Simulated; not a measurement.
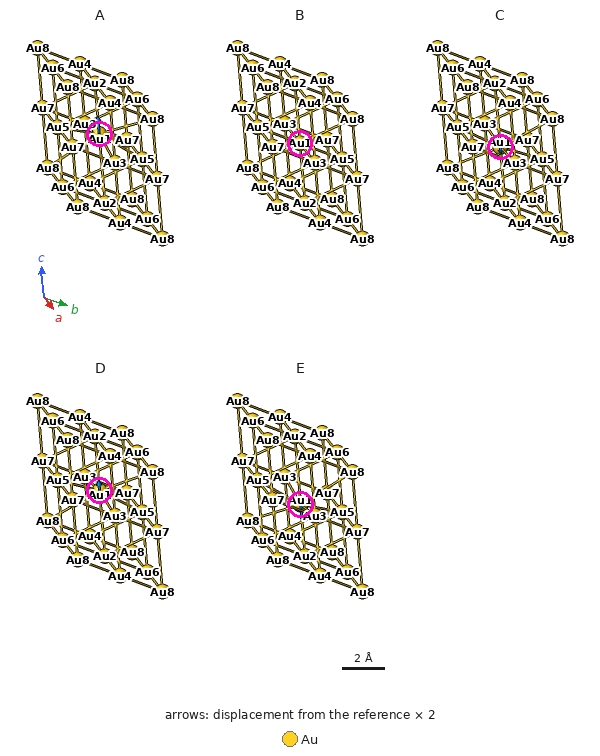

Energy scan for a crystal of Au (Im-3m), in which Au1 (one in each cell of 8 atoms) is moved towards the nearest copy of atom 2 (Au) at 2.870 Å, all else fixed. Style: ball-and-stick. Shown: the cell of the calculation, slightly off an axis. The ringed atoms are those of the scanned coordinate. Blue arrows: displacements from the reference.

All numbers below come from an electronic-structure code, DFT PBEsol, scalar-relativistic, plane waves, PAW. Settings: plane-wave cutoff 420 eV; k-point mesh 10 × 10 × 10; occupations gaussian; smearing width 0.15 eV; no spin polarisation. Energies (free energies at the smearing named) are counted from the cell as listed in its source, which wasn't relaxed.

### Rank the frames from lowest to highest energy.

Lowest first: B (the displacement 0.00 Å, 0 meV/cell), C (the displacement 0.18 Å, 87 meV/cell), D (the displacement −0.27 Å, 209 meV/cell), E (the displacement 0.405 Å, 540 meV/cell), A (the displacement −0.45 Å, 706 meV/cell). Over the whole scan: the lowest computed point lies at the displacement 0.00 Å (0 meV/cell). At the ends of the scan the energy is 706 meV/cell (−0.45 Å) and 706 meV/cell (0.45 Å). A fit over the points gives a curvature at zero of about 5.3 eV/Å². The well is symmetric. At the highest point the shortest interatomic distance is 2.42 Å, against 2.87 Å in the reference. The distortion takes the space group from Im-3m to R3m.

Cost: 10 of the runs behind this (PBEsol single point; inputs of 8 atoms) took 7.2 to 98 s of wall time each (median 79 s), on 2 threads of Arm Neoverse V1 or Intel Xeon 6975P-C (Granite Rapids). Launch command: `dft run input.yaml --threads 2 --pin off --max-ram 5120MiB --backend cpu --events-out ev --progress --plain --runs-dir out`. The hosts were shared with other jobs. The program was a development build.
